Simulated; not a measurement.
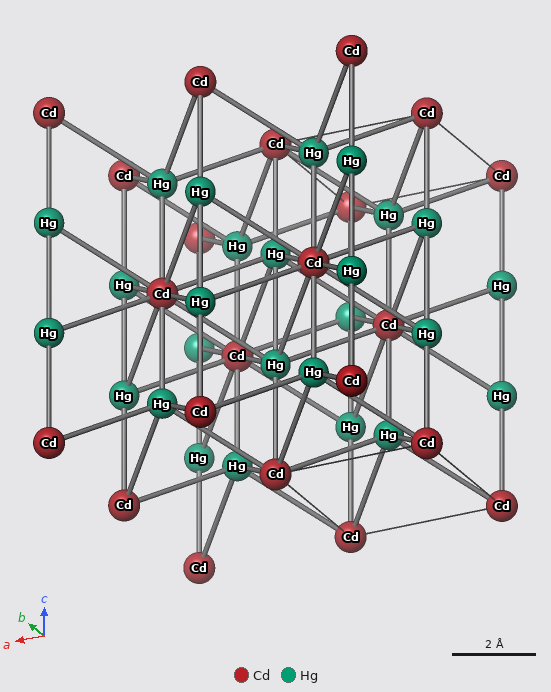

This is a crystal of CdHg2 (set up in I4/mmm). Style: ball-and-stick. Shown: the conventional cell (2 times the calculation's cell), repeated 2 × 2 × 1 with one cell outlined, from a free direction. Lengths and directions refer to the drawn axes.

Method: DFT PBE, scalar-relativistic, plane waves, PAW. Set-up: plane-wave cutoff 420 eV; occupations gaussian; smearing width 0.1 eV; no spin polarisation. The k-mesh is chosen for each cell (14×14×14, 16×16×16).

The variant: The crystal is put under a hydrostatic pressure of 20 GPa. Cell and atoms are relaxed at that pressure.

> What does the calculation give for the changed structure?

It costs 263 meV per atom. (The two runs use different k-meshes.) Pressure: 0.0 GPa before, 20.0 GPa after. Both are metals. The drawn cell changes as follows: a = b 4.120 → 3.662 Å (−11.1 %), c 8.837 → 8.528 Å (−3.5 %); the volume changes by −23.8 %. The largest moves relative to the cell, 0.007 Å, are those of Hg atoms. Cd stays in place. Among the bonded contacts that change: Cd–Hg 3.266 → 2.952 Å, Hg–Hg 3.261 → 2.957 Å, Hg–Hg 2.953 → 2.835 Å, Cd–Hg 2.942 → 2.846 Å. The space group stays I4/mmm (No. 139).

Drawn alike, the variant:

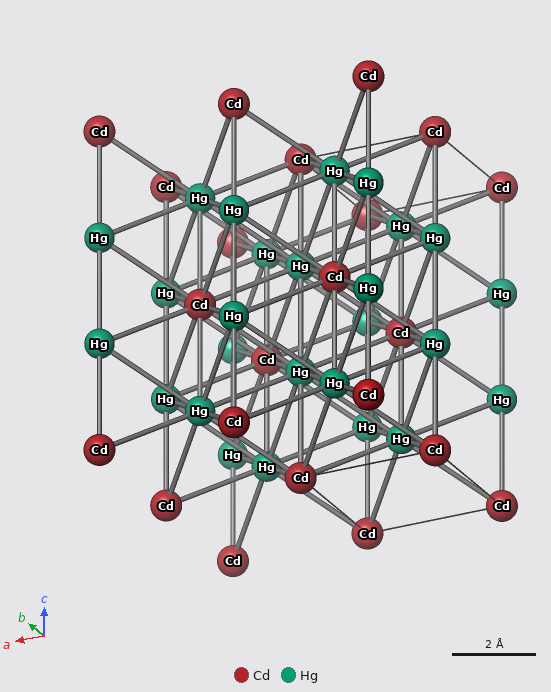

Timing: of two of the runs behind this (inputs of 3 atoms), the shorter needed 86 s of wall time and the longer 2.4 min, on one thread (processor not recorded). For example: PBE cell relaxation, 2.4 min. Launch command of the longer: `dft run input.yaml --threads 1 --pin off --max-ram 1331MiB --backend cpu --events-out ev --progress --plain --runs-dir out`. The program was a development build.
